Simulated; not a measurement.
# Al15In8ReN24 (charge +1): single-point calculation (part 1 of 3)

The run: single-point calculation of Al15In8ReN24 (defect cell, 48 atoms in the cell, total charge +1). Method and program: DFT PBE, scalar-relativistic, plane waves, PAW, spin-polarised.

The structure derives from a Materials Project entry.

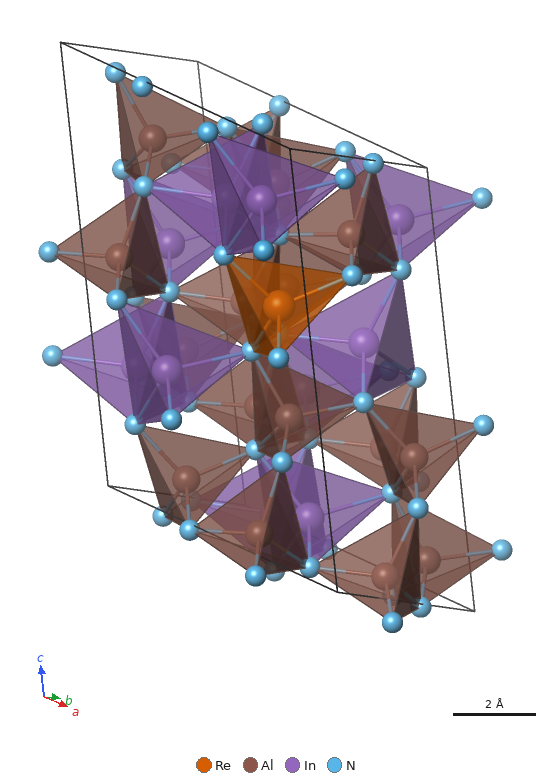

Fig. 1: The structure as given in the input (polyhedral view of the cell of the calculation, seen at an oblique angle; polyhedra are completed across the faces of the cell). An atom can appear more than once, as a periodic image.

Input file
```yaml
crystal:
  lattice:
    - [4.880019, 2.805515, 5.199462]
    - [4.880019, -2.805515, -5.199462]
    - [-4.880019, 8.416545, -5.199462]
  atoms:
    - { symbol: Re, position: [0.7459109055, 0.2067684838, 0.5929068416], spin: 0.1 }
    - { symbol: Al, position: [0.5029303779, 0.6728843462, 0.8323358704] }
    - { symbol: Al, position: [0.2530712281, 0.1758107513, 0.0827724267] }
    - { symbol: Al, position: [0.0003198032, 0.6757403672, 0.3339969039] }
    - { symbol: Al, position: [0.1693465549, 0.3332528054, 0.8379952019] }
    - { symbol: Al, position: [0.4036112191, 0.8251041546, 0.5803409497] }
    - { symbol: Al, position: [0.6580049738, 0.3331877315, 0.326478692] }
    - { symbol: Al, position: [0.9081700263, 0.8341458651, 0.0861754133] }
    - { symbol: Al, position: [0.8724914453, 0.5912158184, 0.8024767767] }
    - { symbol: Al, position: [0.1138704002, 0.0810804471, 0.5464172517] }
    - { symbol: Al, position: [0.3674736378, 0.5804210713, 0.2923922812] }
    - { symbol: Al, position: [0.6199175427, 0.0797917955, 0.0438446129] }
    - { symbol: Al, position: [0.2148921195, 0.9237419085, 0.7948179606] }
    - { symbol: Al, position: [0.4530707212, 0.4253173515, 0.5425978057] }
    - { symbol: Al, position: [0.7102078027, 0.9270974127, 0.2977188063] }
    - { symbol: Al, position: [0.9638250873, 0.4251136208, 0.0452591713] }
    - { symbol: In, position: [0.8428547524, 0.0042822598, 0.8456796527] }
    - { symbol: In, position: [0.0873155436, 0.5069669961, 0.5890288738] }
    - { symbol: In, position: [0.3274974176, 0.0015423341, 0.3388137578] }
    - { symbol: In, position: [0.5911154068, 0.5082986409, 0.0918458229] }
    - { symbol: In, position: [0.5337701896, 0.2485347492, 0.7872331644] }
    - { symbol: In, position: [0.0312430771, 0.2565370573, 0.288188904] }
    - { symbol: In, position: [0.7771162582, 0.7529946983, 0.5411946287] }
    - { symbol: In, position: [0.2837974832, 0.7562504778, 0.0385267997] }
    - { symbol: "N", position: [0.3494108702, 0.0066053179, 0.9843803498] }
    - { symbol: "N", position: [0.8409389899, 0.0069415305, 0.4897104782], spin: 0.2 }
    - { symbol: "N", position: [0.6003384443, 0.5007835213, 0.7315449636] }
    - { symbol: "N", position: [0.0965693224, 0.5071453406, 0.2344611385] }
    - { symbol: "N", position: [0.9789857575, 0.6390449244, 0.9893531593] }
    - { symbol: "N", position: [0.2283972154, 0.1356298324, 0.7353444323] }
    - { symbol: "N", position: [0.4689332164, 0.6307331039, 0.4806077705] }
    - { symbol: "N", position: [0.7268889574, 0.1343687851, 0.2334280586] }
    - { symbol: "N", position: [0.9718130197, 0.4055957709, 0.7246623411], spin: 0.2 }
    - { symbol: "N", position: [0.7049439376, 0.883445918, 0.9610803431] }
    - { symbol: "N", position: [0.4545290163, 0.3883673691, 0.2075329695] }
    - { symbol: "N", position: [0.2021824335, 0.8870591935, 0.4632093125] }
    - { symbol: "N", position: [0.0772112719, 0.2585072659, 0.9616097868] }
    - { symbol: "N", position: [0.3277503054, 0.7556000356, 0.7117740937] }
    - { symbol: "N", position: [0.5605732589, 0.2644416823, 0.4496555678], spin: 0.2 }
    - { symbol: "N", position: [0.8261966452, 0.7614274335, 0.215109589] }
    - { symbol: "N", position: [0.7041703945, 0.2941839538, 0.9980819555] }
    - { symbol: "N", position: [0.1978762065, 0.2909358988, 0.4973303778] }
    - { symbol: "N", position: [0.9568111807, 0.7954667969, 0.7511071046] }
    - { symbol: "N", position: [0.449920763, 0.796522072, 0.2484530492] }
    - { symbol: "N", position: [0.6268069287, 0.0304769722, 0.6723006258], spin: 0.2 }
    - { symbol: "N", position: [0.3817220576, 0.5480572216, 0.923858111] }
    - { symbol: "N", position: [0.1244796394, 0.0484152864, 0.1705099984] }
    - { symbol: "N", position: [0.8739302867, 0.5460714794, 0.4210204105] }
magnetization:
  spin_polarized: true
total_charge: 1
basis:
  ecutwfc: 420
  fft_grid_basis: typed
kpoints:
  mp_grid: { grid: [2, 2, 2] }
hamiltonian:
  xc: pbe
  pseudopotentials: { kind: paw }
scf:
  occupations: { method: gaussian, width: 0.05 }
output:
  forces: true
  stress: false
  eigenvalues: true
  bader: true
  write_density: true
  volumetric_format: npy
  populations: true
```

Run as:
```bash
dft run input.yaml --threads 4 --pin off --max-ram 10240MiB --backend cpu --events-out ev --progress --plain --runs-dir out
```

Log
```
Engine: dft, aarch64-unknown-linux-gnu
Pseudopotentials: kind: paw
Pseudopotential: Re, paw, valence charge 15, recommended cutoff 420 eV (normal), Re.paw
Pseudopotential: Al, paw, valence charge 3, recommended cutoff 420 eV (normal), Al.paw
Pseudopotential: In, paw, valence charge 13, recommended cutoff 420 eV (normal), In.paw
Pseudopotential: N, paw, valence charge 5, recommended cutoff 420 eV (normal), N.paw
Functional definition: PBE
  parameter kappa = 0.804
  parameter beta = 0.06672455060314922
  exchange = pbe_x(kappa = kappa, mu = beta*pi^2/3)
  correlation = pbe_c(beta = beta)
Crystal: 48 atoms, lattice volume = 569.485 Å³
Basis set: ecut = 420 eV, 11113 PW (Γ), exchange–correlation on 108×108×150 points (8 copies of the dense FFT grid, shifted against one another)
Bands: 190, of which v1, the nominal top of the filled ones, is band 142 counted from 1 (141 counted from 0)
Symmetry: 1 space group operations
Space group: P1 (ITA 1), of the structure as read, at distance tolerance 8.3e-5 Å
Magnetic group: BNS 1.1 (UNI 1), of the structure as read, at distance tolerance 8.3e-5 Å
k-points: 8
Non-local potential: Re, projectors of the file, l = 0: 3, l = 1: 2, l = 2: 2, l = 3: 1
Non-local potential: Al, projectors of the file, l = 0: 2, l = 1: 2, l = 2: 1
Non-local potential: In, projectors of the file, l = 0: 2, l = 1: 2, l = 2: 2, l = 3: 2
Non-local potential: N, projectors of the file, l = 0: 2, l = 1: 2, l = 2: 1
PAW form: soft (Blöchl's): semilocal exchange-correlation on the pseudo side does not see the compensation charge
PAW one-centre angular grid: Re, 590 points (default); XC on 64 Gauss nodes
PAW one-centre angular grid: Al, 110 points (default); XC on 64 Gauss nodes
PAW one-centre angular grid: In, 590 points (default); XC on 64 Gauss nodes
PAW one-centre angular grid: N, 110 points (default); XC on 64 Gauss nodes
Initial density: superposition of atomic densities (chi_scale 0.1, normalization cell, long waves kept (reshape's long-wave potential 0.16 eV rms))
Starting moments: Σ|m| = 0.9 μB on 5 of 48 sites
Initial wavefunctions: pseudopotential atomic-orbital guess
Functional: x = pbe(κ = 0.804, μ = 0.2195149727645171), c = pbe(β = 0.06672455060314922)
SCF iter   1: F=—  HF=-72984.063218 eV  |F-HF|=—  |Δ(HF+E_count)|=         —  Δρ=5.77e-2 (↑5.77e-2 ↓5.68e-2)  dr2=8.95e1  dr2_m=2.85e-1  M=1.268 μB ∫|m|=1.287 μB  β_m=0.30  ethr=3.10e-3  ⟨swp⟩=6.0  Hψ=11991  notcnv=0  defer=131
Mixer restart at iter 1: flushing history
preconditioner: auto → Kerker (q_TF=auto, 2.428 Å⁻¹)  [metal: Δε(μ)=0.035 eV  Ē_g=14.758 eV  σ=0.050 eV  W_gap=0.38  n_scr=134 (ndim 8)  ℏωp=25.8 eV  f_vac=0.000  D(μ)=5.82/eV (n_scr^D=28)]
spin=Collinear: Kerker preconditioning applied to the charge; magnetization (m = ρ↑ − ρ↓) channel mixes plain (no charge-response kernel on spin).
SCF iter   2: F=—  HF=-72972.990871 eV  |F-HF|=—  |Δ(HF+E_count)|=    1.11e1  Δρ=3.38e-2 (↑3.38e-2 ↓3.34e-2)  dr2=3.01e1  dr2_m=1.63e-1  M=1.250 μB ∫|m|=1.281 μB  β_m=0.49  ethr=3.10e-3  ⟨swp⟩=2.0  Hψ=5588  notcnv=0  defer=677
SCF iter   3: F=—  HF=-72974.148037 eV  |F-HF|=—  |Δ(HF+E_count)|=    1.16e0  Δρ=1.37e-2 (↑1.33e-2 ↓1.37e-2)  dr2=3.35e0  dr2_m=1.44e-2  M=1.195 μB ∫|m|=1.246 μB  β_m=0.74  ethr=3.10e-3  ⟨swp⟩=2.1  Hψ=5483  notcnv=0  defer=683
SCF iter   4: F=—  HF=-72975.088266 eV  |F-HF|=—  |Δ(HF+E_count)|=   9.40e-1  Δρ=3.27e-3 (↑3.20e-3 ↓3.27e-3)  dr2=2.63e-1  dr2_m=2.35e-3  M=1.061 μB ∫|m|=1.161 μB  β_m=0.87  ethr=1.18e-3  ⟨swp⟩=2.7  Hψ=5597  notcnv=0  defer=674
SCF iter   5: F=—  HF=-72975.190137 eV  |F-HF|=—  |Δ(HF+E_count)|=   1.02e-1  Δρ=1.35e-3 (↑1.30e-3 ↓1.35e-3)  dr2=4.53e-2  dr2_m=4.03e-4  M=1.117 μB ∫|m|=1.205 μB  β_m=0.88  ethr=9.31e-5  ⟨swp⟩=3.0  Hψ=5630  notcnv=0  defer=674
SCF iter   6: F=—  HF=-72975.203978 eV  |F-HF|=—  |Δ(HF+E_count)|=   1.38e-2  Δρ=8.60e-4 (↑6.78e-4 ↓8.60e-4)  dr2=1.06e-2  dr2_m=5.40e-4  M=1.165 μB ∫|m|=1.246 μB  β_m=0.86  ethr=1.60e-5  ⟨swp⟩=2.0  Hψ=4988  notcnv=0  defer=674
SCF iter   7: F=—  HF=-72975.204245 eV  |F-HF|=—  |Δ(HF+E_count)|=   2.68e-4  Δρ=3.46e-4 (↑2.21e-4 ↓3.46e-4)  dr2=2.25e-3  dr2_m=1.47e-4  M=1.183 μB ∫|m|=1.265 μB  β_m=0.93  ethr=3.75e-6  ⟨swp⟩=2.0  Hψ=4077  notcnv=0  defer=674
SCF iter   8: F=—  HF=-72975.204410 eV  |F-HF|=—  |Δ(HF+E_count)|=   1.64e-4  Δρ=1.02e-4 (↑8.76e-5 ↓1.02e-4)  dr2=5.10e-4  dr2_m=2.99e-6  M=1.188 μB ∫|m|=1.272 μB  β_m=0.89  ethr=7.95e-7  ⟨swp⟩=2.0  Hψ=5306  notcnv=0  defer=674
SCF iter   9: F=—  HF=-72975.204417 eV  |F-HF|=—  |Δ(HF+E_count)|=   7.03e-6  Δρ=6.69e-5 (↑3.73e-5 ↓6.69e-5)  dr2=2.08e-4  dr2_m=4.52e-6  M=1.188 μB ∫|m|=1.272 μB  β_m=0.95  ethr=1.80e-7  ⟨swp⟩=2.4  Hψ=5296  notcnv=0  defer=674
SCF iter  10: F=—  HF=-72975.204409 eV  |F-HF|=—  |Δ(HF+E_count)|=   7.90e-6  Δρ=3.89e-5 (↑3.41e-5 ↓3.89e-5)  dr2=1.22e-4  dr2_m=5.79e-7  M=1.187 μB ∫|m|=1.271 μB  β_m=0.93  ethr=7.35e-8  ⟨swp⟩=2.6  Hψ=4533  notcnv=0  defer=674
SCF iter  11: F=—  HF=-72975.204388 eV  |F-HF|=—  |Δ(HF+E_count)|=   2.11e-5  Δρ=2.88e-5 (↑1.69e-5 ↓2.88e-5)  dr2=2.88e-5  dr2_m=8.15e-7  M=1.188 μB ∫|m|=1.272 μB  β_m=0.97  ethr=4.32e-8  ⟨swp⟩=2.1  Hψ=3303  notcnv=0  defer=674
SCF iter  12: F=—  HF=-72975.204429 eV  |F-HF|=—  |Δ(HF+E_count)|=   4.11e-5  Δρ=1.53e-5 (↑1.21e-5 ↓1.53e-5)  dr2=1.07e-5  dr2_m=1.27e-7  M=1.189 μB ∫|m|=1.273 μB  β_m=0.98  ethr=1.02e-8  ⟨swp⟩=2.0  Hψ=5289  notcnv=0  defer=674
SCF iter  13: F=—  HF=-72975.204427 eV  |F-HF|=—  |Δ(HF+E_count)|=   1.61e-6  Δρ=8.58e-6 (↑6.96e-6 ↓8.58e-6)  dr2=2.70e-6  dr2_m=2.57e-8  M=1.189 μB ∫|m|=1.273 μB  β_m=0.99  ethr=3.79e-9  ⟨swp⟩=2.0  Hψ=4110  notcnv=0  defer=674
SCF iter  14: F=—  HF=-72975.204428 eV  |F-HF|=—  |Δ(HF+E_count)|=   3.48e-7  Δρ=4.31e-6 (↑3.92e-6 ↓4.31e-6)  dr2=6.80e-7  dr2_m=3.88e-9  M=1.189 μB ∫|m|=1.273 μB  β_m=0.96  ethr=9.56e-10  ⟨swp⟩=2.0  Hψ=5289  notcnv=0  defer=674
SCF iter  15: F=—  HF=-72975.204427 eV  |F-HF|=—  |Δ(HF+E_count)|=   1.03e-7  Δρ=2.13e-6 (↑1.83e-6 ↓2.13e-6)  dr2=1.89e-7  dr2_m=1.64e-9  M=1.189 μB ∫|m|=1.273 μB  β_m=0.96  ethr=2.40e-10  ⟨swp⟩=2.0  Hψ=4106  notcnv=0  defer=674
SCF iter  16: F=-72975.204427 eV  HF=-72975.204427 eV  |F-HF|=6.26e-8  |Δ(HF+E_count)|=   1.78e-8  Δρ=1.25e-6 (↑1.14e-6 ↓1.25e-6)  dr2=7.48e-8  dr2_m=2.46e-10  M=1.189 μB ∫|m|=1.273 μB  ethr=3.53e-11  ⟨swp⟩=12.2  Hψ=17501  notcnv=0
SCF 1 converged in 16 iterations: F = -72975.204427 eV  dr2 = 7.48e-8
  greatest PAW one-centre occupation: 1.000 electrons in one spin orbital (limit 2), on the Re atom at site 0 (counted from 0), in its partial waves of l = 0
```

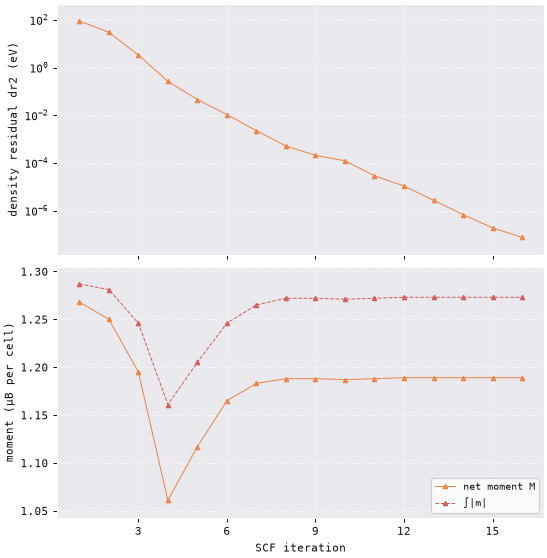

Fig. 2: Convergence of the self-consistent field: density residual dr2 and magnetic moment against the SCF iteration. The residual falls at every step. The net moment goes from 1.3 to 1.2 μB per cell.

```
SCF converged after 16 iterations
Magnetization: 1.1893 μB (142.0946 up, 140.9054 down)
Absolute magnetization: 1.2764 μB (∫|ρ↑−ρ↓|, with the PAW one-centre terms)
Spin contamination: 0.0140 ħ² per cell (⟨S²⟩ above its minimum at these occupations)
Per-site moments (μB) at R_I (Å): [(0.4562154527792374, 0.7981944936825178), (9.909283618664324e-5, 0.7751884387401503), (9.478031765565368e-5, 0.7749837713830183), (6.665528036755868e-5, 0.7764123656047004), (0.0011381155636135856, 0.7714442732745063), (0.0014306354757877948, 0.774188239941053), (0.004372237456670858, 0.775011074347619), (0.0002614473922107368, 0.7772190027294106), (0.0029856921320728963, 0.7684213533556618), (0.002148416421408313, 0.7769140547745947), (9.703934130495385e-5, 0.7743813009355143), (5.3283137200881764e-5, 0.7770689364047889), (9.821801019653197e-5, 0.775267227590067), (0.0027054407167417605, 0.7673783126373429), (0.0025651577805959167, 0.778301875201876), (4.2714662856072804e-5, 0.776472083838034), (0.002730305923707312, 0.8897041756685642), (0.004408066182029378, 0.892331235698914), (0.0011787740776430446, 0.8912041855919602), (0.00047077536055341454, 0.8877796844277275), (0.0014656015730658799, 0.8928598143699744), (0.00029307376743117674, 0.8911289362468215), (0.000114862961994029, 0.8943971189157939), (0.00038570313229752004, 0.8916135793677009), (0.0005682480512504544, 0.7770689364047889), (0.02516797870652611, 0.7853567373331739), (-0.0006509858518561953, 0.7807687046044057), (0.0006806435575338092, 0.7764721418394409), (0.0028075527593779347, 0.7704288661688781), (0.002791381256772923, 0.7763274999647055), (0.0029440788412843605, 0.7673783126373429), (0.0017938888602854908, 0.7774035611773626), (0.03405430911589956, 0.7804973851742313), (0.0017994624064378345, 0.7773007792417713), (0.0023919723414371186, 0.7749837713830183), (0.002221570621148635, 0.7788476593508018), (0.00142921571759199, 0.7750687910098812), (0.004135900367056014, 0.774188239941053), (0.04008208211281719, 0.7752127328153239), (0.0018391930506833304, 0.7772327837052794), (0.0018039297187820503, 0.7786399079131757), (0.0038870252128288363, 0.7712515180992792), (0.004027933818206027, 0.7684213533556618), (0.0026439035626663987, 0.778301875201876), (0.012097345889457437, 0.7745629342376719), (0.002065184563264775, 0.7714442732745063), (0.0014197901434460066, 0.7772190027294106), (0.0009285311209137751, 0.7754636389281884)]
Free energy (F): -72975.204427 eV
Harris-Foulkes:  -72975.204427 eV  (|F-HF|=6.26e-8)
Internal energy: -72975.196929 eV  (E = F + TS)
E sigma→0 (E₀):  -72975.200678 eV
Entropy (-TS):   -0.007498 eV (-0.156 meV/atom)
Fermi energy:    10.878659 eV
--- Per-component energies (eV) ---
  E_band       = 35.999650
  E_kinetic    = 6044.779088
  E_local      = -16294.548081  (includes V_loc(G=0)·N_el)
  E_nonlocal   = 4247.998034
  E_hartree    = 6275.270345
  E_xc         = -4178.302944
  E_vxc        = -3386.015196  (∫ρ·V_xc dr)
  E_paw        = -51994.475125  (= ΣΔE_a)
  E_vpaw       = -3126.757982  (= ΣTr[D̂ρ^β])
  E_aug_tail   = 0.002400  (compensation charges beyond the density's cutoff)
  E_ewald      = -17075.920647
  E_smearing   = -0.007498  (= −TS)
  E_closure    = -0.000000  (closes the sum)
  E_deformation_potential = 17.830749  (in the stress; not in F)
  Σ components = -72975.204427   (vs F -72975.204427, Δ=0.00e0)
--- Forces (eV/Å), atoms counted from 1 ---
  atom   1  Re     0.52351695    -0.34372263     0.38393756
  atom   2  Al    -0.01365276     0.14055617    -0.14670185
  atom   3  Al     0.01603689     0.00178777     0.05034933
  atom   4  Al     0.05330499    -0.10840926     0.16726141
  atom   5  Al    -0.04126590     0.55302448     0.06163776
  atom   6  Al    -0.28091165    -0.18922897     0.06886036
  atom   7  Al     0.32193332    -0.37386902     0.17990334
  atom   8  Al     0.00155622     0.03537401     0.01381374
  atom   9  Al     0.06784750     0.09893634    -0.54895090
  atom  10  Al     0.26772261     0.17535598     0.26740509
  atom  11  Al    -0.04623817    -0.13212712     0.02814173
  atom  12  Al    -0.04590321    -0.03766522    -0.05276631
  atom  13  Al     0.00891762     0.16453526    -0.08917335
  atom  14  Al     0.07288318    -0.06594230    -0.52711140
  atom  15  Al     0.03425541    -0.42732720     0.25000114
  atom  16  Al    -0.00605072     0.04624772    -0.04053604
  atom  17  In     0.01405503     0.42552881    -0.07512769
  atom  18  In     0.38633629    -0.22914745     0.04535111
  atom  19  In    -0.34730810    -0.31905974     0.21122342
  atom  20  In    -0.00727977     0.03282719     0.01036432
  atom  21  In    -0.18802919     0.24935328    -0.46829142
  atom  22  In     0.04080581    -0.17637030     0.04831086
  atom  23  In    -0.20266404     0.06004390     0.14223390
  atom  24  In     0.04402362    -0.01142132    -0.05159056
  atom  25  N     -0.03818426    -0.03831589     0.04678880
  atom  26  N     -0.03620062     0.08273309    -0.81100800
  atom  27  N     -0.03482133    -0.05486228     0.37281256
  atom  28  N     -0.03302222     0.07670504    -0.02804087
  atom  29  N      0.03840493    -0.10963287     0.14738941
  atom  30  N      0.03785569    -0.14293628     0.01994059
  atom  31  N      0.14496091     0.18115915     0.03039580
  atom  32  N     -0.04380130     0.17904006    -0.13835390
  atom  33  N     -0.79947780    -0.53845637     0.50409809
  atom  34  N      0.10569083    -0.15423084     0.09367012
  atom  35  N     -0.02341031     0.15093860    -0.02037727
  atom  36  N      0.08491496     0.04706774    -0.10247519
  atom  37  N     -0.03861273    -0.19230889     0.05966411
  atom  38  N     -0.13252965    -0.08026316     0.09352303
  atom  39  N     -0.35787709     1.21294212     0.33517264
  atom  40  N     -0.05954253     0.07020454    -0.09815109
  atom  41  N      0.00971574    -0.14921060     0.05547523
  atom  42  N     -0.04601118     0.09474191    -0.13038760
  atom  43  N     -0.04763427    -0.25798895     0.01589093
  atom  44  N      0.08503833     0.14030407    -0.12743224
  atom  45  N      0.66072071    -0.35672365    -0.07631430
  atom  46  N     -0.04721456    -0.14736173     0.05556053
  atom  47  N      0.02922599     0.17697177    -0.04687961
  atom  48  N     -0.13208869     0.24020171    -0.17953829
  max |Σ_I F_I| component: 3.10e-5 eV/Å
--- Band table (eV; the first three rows and the last of 16) ---
```

Cost: a run of the calculation behind this (48 atoms in its input) took 3.8 min of wall time on 4 threads of Arm Neoverse V1, with a peak memory of 3.1 GiB. The host was shared, so the time is rough. The program was a development build.
